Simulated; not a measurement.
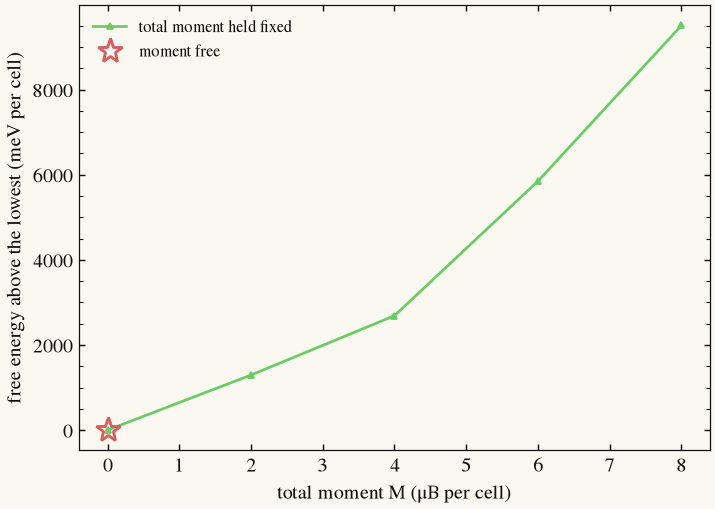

Fixed-spin-moment scan.
VCu3S4 (P-43m, 8 atoms in the cell); DFT, PBE+U, PAW, plane waves, scalar-relativistic; cutoff 420 eV, 4×4×4 k-mesh, Fermi–Dirac smearing of 0.1 eV, collinear spins, U = 4 eV on Cu d and 3.25 eV on V d.

Q: Which total moment is preferred in this cell?

A: Among the held moments the energy is lowest at M = 0 μB. The best free run ends at M = 0.0 μB, at or below every held value. Antiparallel orders weren't tried, and these are the states found from these starts; lower ones may exist.

Cost: 7 timed runs behind this (inputs of 8 atoms) needed 6.5 to 19 s of wall time each (median 14 s), on 2 threads (processor not recorded). The program was a development build.
